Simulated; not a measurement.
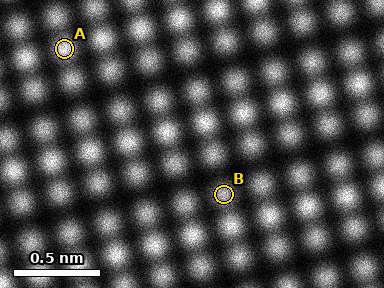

Dark-field STEM-like image of NaCuO (I4/mmm, No. 139) along [110]. Simulated incoherent Z contrast: every atom adds Z^1.7 spread by a probe of 1.22 Å full width; channelling and multiple scattering are left out. Shot noise was added. Structure: the geometry relaxed (final pressure about 2.3 GPa) with the program, DFT, PAW plane waves, pbe+U.

```yaml
crystal:
  lattice:
    - [8.80300, 0.00000, 0.00000]
    - [0.00000, 8.80300, 0.00000]
    - [0.00000, 0.00000, 4.63546]
  atoms:
    - { symbol: O, position: [0.79668, 0.50000, 0.50000] }
    - { symbol: O, position: [0.00000, 0.29668, 0.00000] }
    - { symbol: O, position: [0.20332, 0.50000, 0.50000] }
    - { symbol: O, position: [0.00000, 0.70332, 0.00000] }
    - { symbol: Na, position: [0.00000, 0.67414, 0.50000] }
    - { symbol: Na, position: [0.82586, 0.50000, 0.00000] }
    - { symbol: Na, position: [0.00000, 0.32586, 0.50000] }
    - { symbol: Na, position: [0.17414, 0.50000, 0.00000] }
    - { symbol: Cu, position: [0.64916, 0.64916, 0.50000] }
    - { symbol: Cu, position: [0.35084, 0.64916, 0.50000] }
    - { symbol: Cu, position: [0.85084, 0.85084, 0.00000] }
    - { symbol: Cu, position: [0.14916, 0.85084, 0.00000] }
    - { symbol: O, position: [0.29668, 0.00000, 0.00000] }
    - { symbol: O, position: [0.50000, 0.79668, 0.50000] }
    - { symbol: O, position: [0.70332, 0.00000, 0.00000] }
    - { symbol: O, position: [0.50000, 0.20332, 0.50000] }
    - { symbol: Na, position: [0.50000, 0.17414, 0.00000] }
    - { symbol: Na, position: [0.32586, 0.00000, 0.50000] }
    - { symbol: Na, position: [0.50000, 0.82586, 0.00000] }
    - { symbol: Na, position: [0.67414, 0.00000, 0.50000] }
    - { symbol: Cu, position: [0.14916, 0.14916, 0.00000] }
    - { symbol: Cu, position: [0.85084, 0.14916, 0.00000] }
    - { symbol: Cu, position: [0.35084, 0.35084, 0.50000] }
    - { symbol: Cu, position: [0.64916, 0.35084, 0.50000] }
```

Name the elements in each circled column.

Answer. A: Cu (2 Cu per 12.45 Å along the beam; the brightest kind). B: Cu + 2 Na + 2 O (2 O, 2 Na and 1 Cu per 12.45 Å along the beam; about 80 % of the brightest peak). Brightness is counted from the darkest point of the image.

Time and hardware: the run behind this (12 atoms in its input) took 75 s (wall time) on 2 threads (processor not recorded). The command was `dft run input.yaml --threads 2 --pin off --max-ram 4096MiB --backend cpu --events-out ev --progress --plain --runs-dir out`. The program was a development build.
